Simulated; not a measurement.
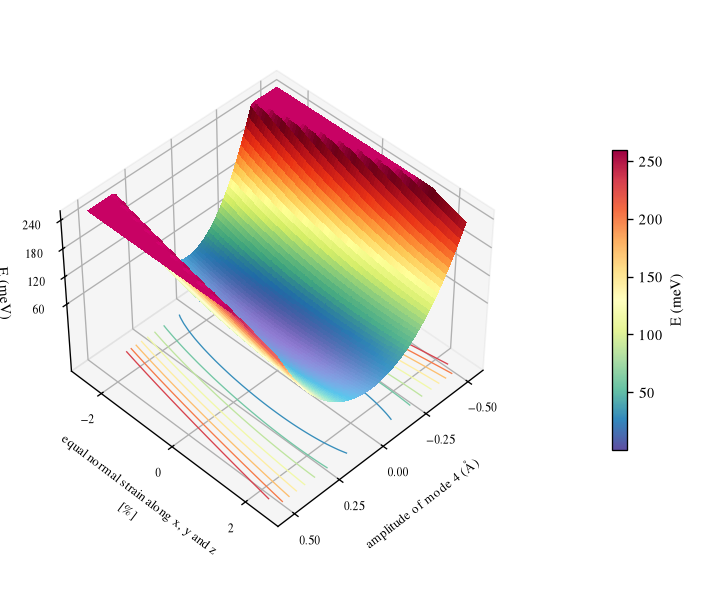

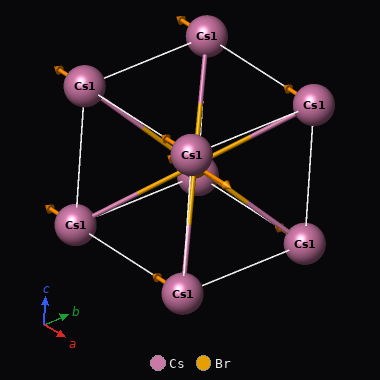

Energy landscape of CsBr (Pm-3m, No. 221; 2 atoms in the cell). 
- The energy is mapped over a normal mode and a strain (zone-centre modes of the 2-atom cell of this scan) (x, y and z along the cube axes).
- The first coordinate is: amplitude of mode 4 (69 cm⁻¹), largest displacement in the unstrained cell; the second: equal normal strain along x, y and z.
- Nothing is relaxed (the pattern is fixed in fractional coordinates).
- The scan uses an 11 × 7 grid; 42 points were computed and 35 follow by symmetry.
- Points are written as (first, second).
- Energies are in meV per cell, from the lowest grid point.
- Level of theory: DFT PBEsol, scalar-relativistic, plane waves, PAW. Settings: cutoff 420 eV, k-mesh 6×6×6, gaussian smearing 0.05 eV, no spin polarisation.

Drawn: a relief with its contours projected below, the highest walls cut off. Between grid points the surface is interpolated. The second picture is the structure at the lowest point

### Where are the wells?

The lowest grid point is at (0.000 Å, 0.00 %). It is the only kind of minimum in the scanned range. The highest grid point, (−0.516 Å, −2.50 %), lies 480 meV above the lowest. The gap on the k-mesh is 4.5 eV at the lowest point and runs from 4.1 to 4.7 eV over the map.

The input of one point:

```yaml
crystal:
  lattice:
    - [4.2402089727, 0.0, 0.0]
    - [0.0, 4.2402089727, 0.0]
    - [0.0, 0.0, 4.2402089727]
  atoms:
    - { symbol: Cs, position: [0.0, 0.0, 0.0] }
    - { symbol: Br, position: [0.5, 0.5, 0.5] }
basis:
  ecutwfc: 420
kpoints:
  mp_grid: { grid: [6, 6, 6] }
hamiltonian:
  xc: pbesol
scf:
  occupations: { method: gaussian, width: 0.05 }
output:
  forces: true
  stress: true
  eigenvalues: true
```

Time for the 42 points that were run: 2.4 min on 1 thread of Arm Neoverse V2, on a shared host.
